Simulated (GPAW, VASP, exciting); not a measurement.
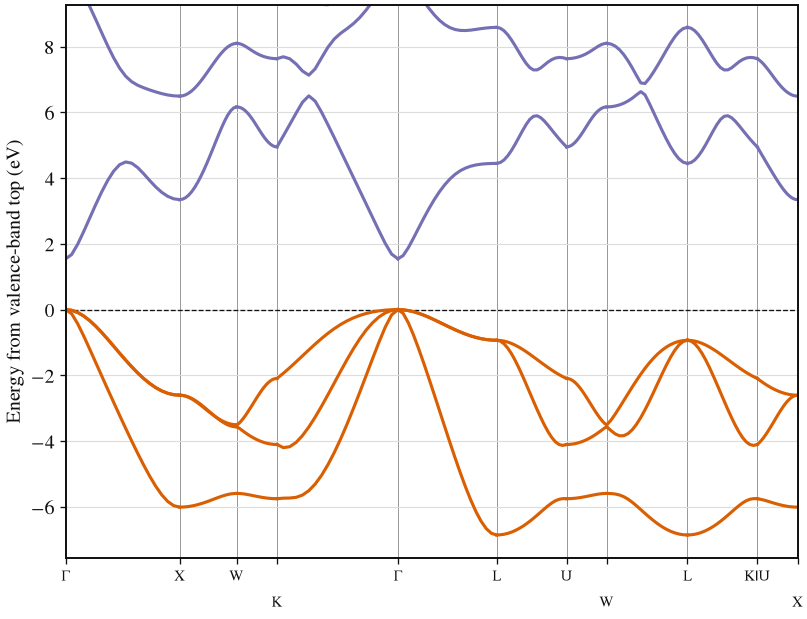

Band structure. Energies are counted from the top of the valence band.

Question: Which of these calculations gave it?
A. MgS, space group Immm (No. 71), close to Fm-3m, 2 atoms in the primitive cell (a = 3.68 Å, b = 3.68 Å, c = 3.61 Å, α = 60.66°, β = 60.66°, γ = 61.32°); PBEsol
B. Al, space group P6/mmm, 2 atoms in the cell (a = 4.492 Å, c = 2.723 Å (hexagonal axes)); AM05
C. zincblende GaN, space group F-43m, 2 atoms in the primitive cell (cubic a = 4.549 Å); PBE

Answer: C. The bands leave a gap. The gap along this path is 1.54 eV and direct: both edges lie at Γ. Three bands meet at the valence-band top at Γ: it is triply degenerate (spin aside). The top valence band spans 3.5 eV and the lowest conduction band 5.1 eV. A face-centred cubic lattice: the path Γ–X–W–K–Γ–L–U–W–L–K|U–X runs through the special points of its Brillouin zone.

Level of theory: PBE, VASP PAW PBE potentials, release 64 (Ga_d, N), no spin polarisation, no spin-orbit coupling, 8×8×8 k mesh, 520 eV cutoff, Gaussian smearing of 0.02 eV; code VASP 6.6.1.

LDA, GGA and most meta-GGA functionals understate gaps. The usual form of GaN is wurtzite. The cell was derived from a database entry in an earlier step, so it needn't be the measured one.

Wall-clock times with 2 atoms in the input: PBEsol band structure in GPAW, 81 s on one thread of Arm Neoverse V1. The hosts were shared, so the times are rough.
